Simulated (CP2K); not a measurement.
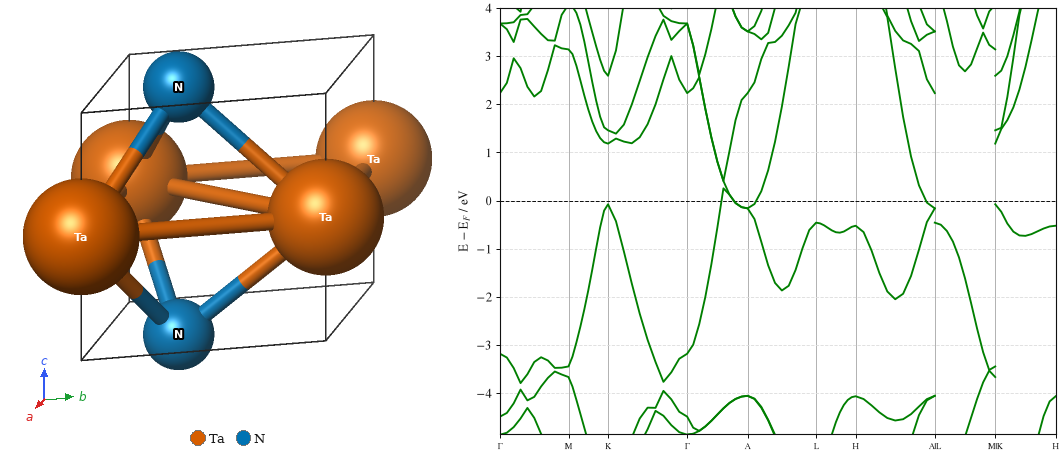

Band structure, beside the structure. Energies are counted from the Fermi level.

The material is TaN, space group P-6m2 (No. 187), 2 atoms in the cell; a = 2.938 Å, c = 2.883 Å (hexagonal axes).

Method: r2SCAN, POTENTIAL_UZH Ta GTH-SCAN-q13, N GTH-SCAN-q5; TZVP-MOLOPT-SCAN-GTH basis, no spin polarisation, no spin-orbit coupling, 10×10×9 k mesh, Fermi-Dirac smearing of 0.05 eV (CP2K).

**Is there a gap at the Fermi level?**

A metal: bands cross the Fermi level along this path.

**Which levels at A lie nearest to the Fermi level?**

At A the nearest levels lie 0.16 eV below and 2.23 eV above the Fermi level.

The basis of atomic orbitals isn't converged, which shifts gaps and empty levels. Spin-orbit coupling is left out, which matters for Ta. The k mesh is thin for a metal, so its Fermi level is uncertain. The cell is at −5 GPa in this functional and basis. The usual form of TaN is the ε phase (P-62m). Bands are joined in order of energy, so crossings between the computed points show as kinks or gaps.

Run time: the r2SCAN band structure behind this (2 atoms in its input) took 2.7 min on one thread of Arm Neoverse V2. Command: `OMP_NUM_THREADS=1 cp2k.psmp -i tan_bands.inp -o tan_bands.out`. The host was shared, so the time is rough.
